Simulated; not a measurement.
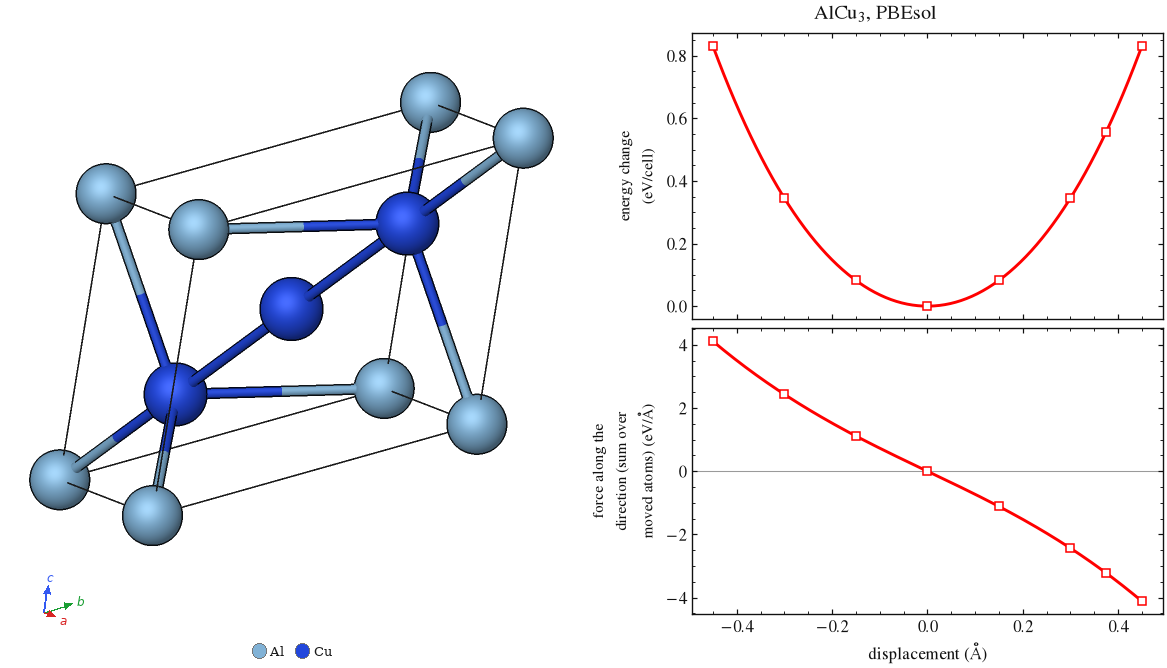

Method: one atom of a crystal moved along a line, all else fixed, by plane-wave density functional theory with PAW datasets, free energies less that of the undisturbed cell; scalar-relativistic. Level: PBEsol, no spin polarisation.

| setting | value |
| --- | --- |
| wave cutoff | 420 eV |
| k mesh | 14×14×14 |
| occupations | Gaussian |
| smearing width | 0.15 eV |
| k shift | (0, 0, 0) (mesh steps) |
| start | relaxed |
| moved atom | 1 |
| direction | (0.7071, 0.7071, 0) (Cartesian unit vector) |

The given structure:
```yaml
crystal:
  lattice:
    - [0.00000, 2.88347, 2.88347]
    - [2.88347, 0.00000, 2.88347]
    - [2.88347, 2.88347, 0.00000]
  atoms:
    - { symbol: Al, position: [0.00000, 0.00000, 0.00000] }
    - { symbol: Cu, position: [0.50000, 0.50000, 0.50000] }
    - { symbol: Cu, position: [0.25000, 0.25000, 0.25000] }
    - { symbol: Cu, position: [0.75000, 0.75000, 0.75000] }
```

Energy change and force along the direction (sum over moved atoms) against displacement for AlCu₃, space group Fm-3m (No. 225). The cell is drawn beside the plot.

The points at displacement −0.3, 0.15 and 0.45 follow from computed ones by symmetry.

The energy rises on both sides of the starting structure, which is therefore a minimum along this path. The energy change is 0.8301 eV/cell at displacement −0.450 Å and 0.8301 eV/cell at 0.450 Å; the lowest computed point is at displacement 0.000 Å (0.0000 eV/cell). The force along the direction (sum over moved atoms) falls from 4.11 eV/Å at displacement −0.450 Å to −4.11 eV/Å at 0.450 Å, and changes sign near 0.00 Å. The harmonic force constant k (E = k x²/2 near the start) is 7.18 eV/Å².

Timing: 5 of the runs behind this (PBEsol single point; inputs of 4 atoms) took 2.9 s to 1.9 min of wall time each (median 1.8 min), on 1 to 2 threads of Intel Xeon 6975P-C (Granite Rapids) or Intel Xeon at 2.5 GHz (Skylake/Cascade Lake). Launch command of the longest: `dft run input.yaml --threads 1 --pin off --max-ram 2560MiB --backend cpu --events-out ev --progress --plain --runs-dir out`. The hosts were shared, and the program was a development build.
